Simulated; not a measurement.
**Single-point calculation, with input and output: V2O3 (part 1 of 2)**

The run: single-point calculation of V2O3 (10 atoms in the cell). Method and program: DFT PBE, scalar-relativistic, plane waves, PAW, spin-polarised.

The structure derives from an entry of the Crystallography Open Database. It belongs to a series of runs on one base structure; here: bulk in the cell of the (0 0 1) plane. Figures and captions count atoms from 1; the log counts them from 0 in places.

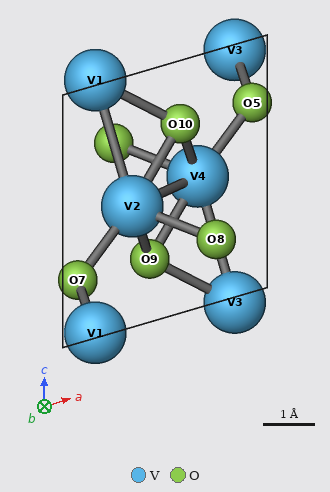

The structure as given in the input (ball-and-stick view of the reduced cell, along the b axis; atoms are numbered from 1 in the order of the input). An atom can appear more than once, as a periodic image.

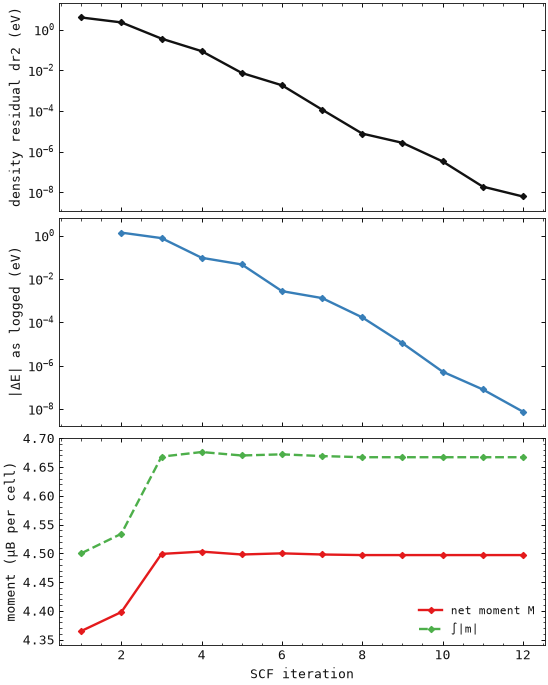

Convergence of the self-consistent field: density residual dr2, size of the energy change and magnetic moment against the SCF iteration. The residual falls at every step. The net moment goes from 4.4 to 4.5 μB per cell.

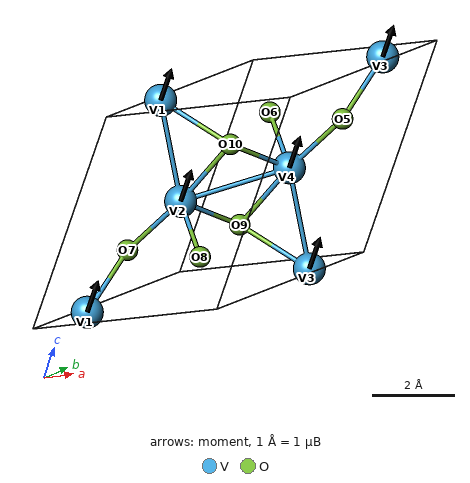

Magnetic moments of the sites as black arrows (ball-and-stick view of the reduced cell, seen at an oblique angle; atoms are numbered from 1 in the order of the input); small moments hardly show. The run is collinear, so the axis drawn is arbitrary. Site moments: all 4 V atoms (0.85 μB). They are counted near the atoms and needn't add up to the moment of the cell.

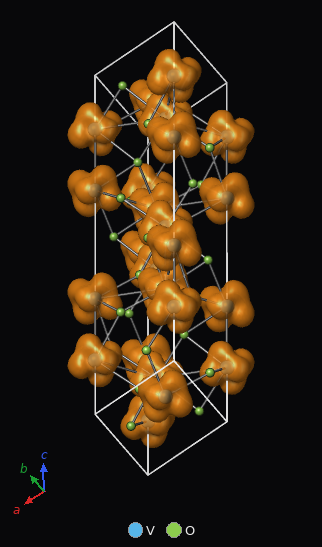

Isosurface of the magnetisation density (up minus down) at +0.08 e/Å³ (orange), seen at an oblique angle. Sticks mark near contacts. The outline is the cell set on symmetry axes. The cell of the calculation (10 atoms) carries 4.5 μB net. The plotted fields are those of the smooth pseudo-waves, so they aren't physical inside the PAW spheres.

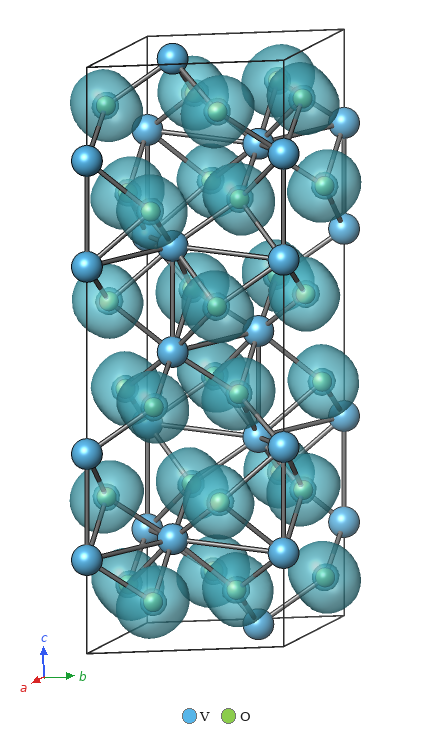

Isosurface of the electron localisation function at 0.65 (cyan), seen slightly off an axis. Core shells and regions of very low density are left out. Sticks mark near contacts. The outline is the cell set on symmetry axes. Profiles from the grid: V–O (1.97 Å): the ELF is about 0.15 at the midpoint (a polar contact without a shared pair, in a metal). V–V (2.59 Å): the ELF is about 0.25 at the midpoint (no localised pair between them).

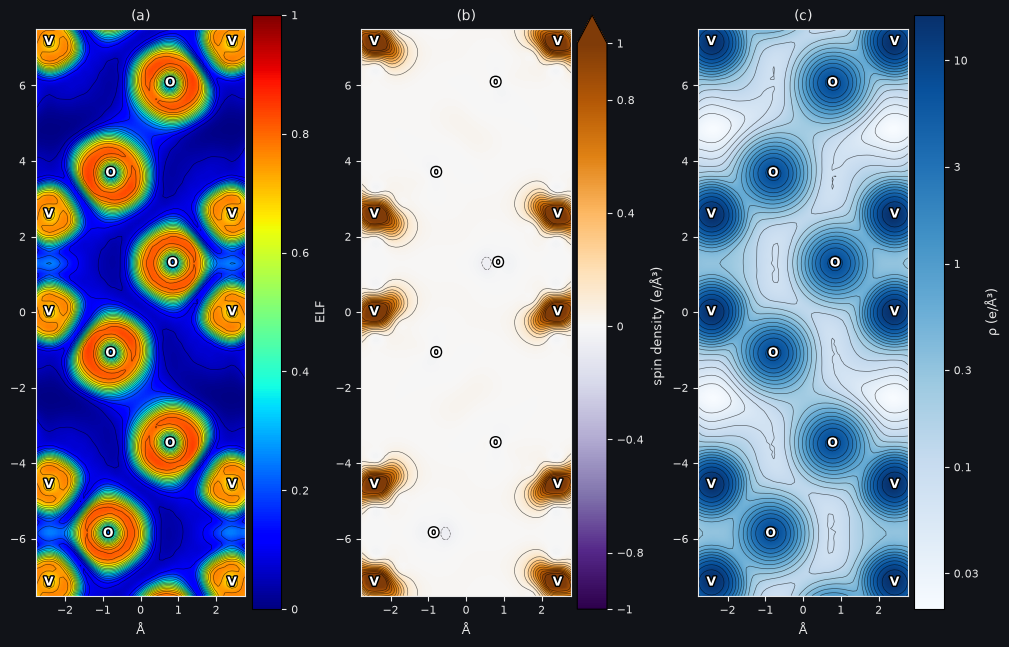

(a) ELF; (b) spin density; (c) valence electron density on the (010) plane of the conventional cell. The section cuts through V and O sites. V–O (1.97 Å): ρ at the midpoint is about 0.64 e/Å³; the ELF is about 0.15 at the midpoint (no shared pair; the contact is polar). V–V (2.59 Å): ρ is about 0.3 e/Å³ halfway; the ELF is about 0.25 at the midpoint; no localised pair between them. V–O (2.04 Å): the density is about 0.55 e/Å³ at the midpoint; the ELF is about 0.15 at the midpoint (no shared pair; the contact is polar). Away from the nuclei the density in this plane falls to 0.02 e/Å³ at its lowest. The strong features right at V lie inside the PAW spheres (semicore, d or f shells) and say nothing about bonding. The cell of the calculation (10 atoms) carries 4.5 μB net.

These pictures come from the run below.

Input:
```yaml
crystal:
  lattice:
    - [4.8528259654, 0.0, 0.0]
    - [2.4267982306, 4.2024481196, 0.0]
    - [0.0004396507, -2.8012300079, 4.770783898]
  atoms:
    - { symbol: V, position: [0.8403219217, 0.3192356128, 0.9788748484], spin: 0.93 }
    - { symbol: V, position: [0.6596392355, 0.6808032299, 0.5211251516], spin: 0.93 }
    - { symbol: V, position: [0.1596780783, 0.6807643872, 0.0211251516], spin: 0.93 }
    - { symbol: V, position: [0.3403607645, 0.3191967701, 0.4788748484], spin: 0.93 }
    - { symbol: O, position: [0.074343242, 0.4999870313, 0.2499725332] }
    - { symbol: O, position: [0.7499855019, 0.1756842249, 0.2500274668] }
    - { symbol: O, position: [0.925656758, 0.5000129687, 0.7500274668] }
    - { symbol: O, position: [0.2500144981, 0.8243157751, 0.7499725332] }
    - { symbol: O, position: [0.5743664042, 0.1756335958, 0.75] }
    - { symbol: O, position: [0.4256335958, 0.8243664042, 0.25] }
basis:
  ecutwfc: 420
kpoints:
  mp_grid: { grid: [9, 9, 7] }
hamiltonian:
  xc: pbe
scf:
  occupations: { method: gaussian, width: 0.1 }
output:
  forces: true
  stress: true
  eigenvalues: true
  populations: true
  write_density: true
  write_potential: true
  elf: true
  volumetric_format: npy
magnetization:
  spin_polarized: true
```

Command:
```bash
dft run input.yaml --threads 4 --pin off --max-ram 10240MiB --backend cpu --events-out ev --progress --plain --runs-dir out
```

Output:
```
Warning: crystal.symmetry: narrowed to the stabiliser of the k-point mesh — unitary ops 4 → 2; excluded 2 operations that carry a point of the 9×9×7 mesh (shift [0, 0, 0]) off the mesh (the run samples exactly the mesh kpoints.mp_grid names, as under crystal.symmetry.detect: false, and its converged state has the mesh's symmetry, not the crystal's; ε∞, the Born charges and the force constants of a linear response (`dielectric:` by the response, `phonons.method: dfpt`) are averaged over those of the crystal's operations that the state keeps within a tolerance, where `mesh_tensors`, `unaveraged_element` or `gamma_mean_max_change_ev_ang2` stands beside them; a row that `dielectric.field_direction` solves alone is averaged likewise, with nothing beside; a Γ-centred mesh of equal divisions is mapped onto itself by every operation and keeps the whole group, as does a half-shifted one under kpoints.further_shifts: images)
Engine: dft, x86_64-unknown-linux-gnu
Pseudopotentials: kind: paw
Pseudopotential: V, paw, valence charge 13, recommended cutoff 420 eV (normal), V.paw
Pseudopotential: O, paw, valence charge 6, recommended cutoff 420 eV (normal), O.paw
Functional definition: PBE
  parameter kappa = 0.804
  parameter beta = 0.06672455060314922
  exchange = pbe_x(kappa = kappa, mu = beta*pi^2/3)
  correlation = pbe_c(beta = beta)
Crystal: 10 atoms, lattice volume = 97.294 Å³
Basis set: ecut = 420 eV, 1899 PW (Γ), exchange–correlation on 72×72×80 points (8 copies of the dense FFT grid, shifted against one another)
Bands: 56, of which v1, the nominal top of the filled ones, is band 44 counted from 1 (43 counted from 0)
Symmetry: 2 space group operations
k-points: 284 of 567
Non-local potential: V, projectors of the file, l = 0: 3, l = 1: 2, l = 2: 3, l = 3: 1
Non-local potential: O, projectors of the file, l = 0: 2, l = 1: 2, l = 2: 1
PAW form: soft (Blöchl's): semilocal exchange-correlation on the pseudo side does not see the compensation charge
PAW one-centre angular grid: V, 590 points (default); XC on 64 Gauss nodes
PAW one-centre angular grid: O, 110 points (default); XC on 64 Gauss nodes
Initial density: superposition of atomic densities (chi_scale 0.1, normalization cell, long waves kept (reshape's long-wave potential 0.00 eV rms))
Starting moments: Σ|m| = 3.72 μB on 4 of 10 sites
Initial wavefunctions: pseudopotential atomic-orbital guess
Functional: x = pbe(κ = 0.804, μ = 0.2195149727645171), c = pbe(β = 0.06672455060314922)
```

Cost: a run of the PBE single point behind this (10 atoms in its input) took 41 s on 4 threads of Intel Xeon 6975P-C (Granite Rapids), with a peak memory of 2 GiB. The host was shared, so the time is rough. The program was a development build.
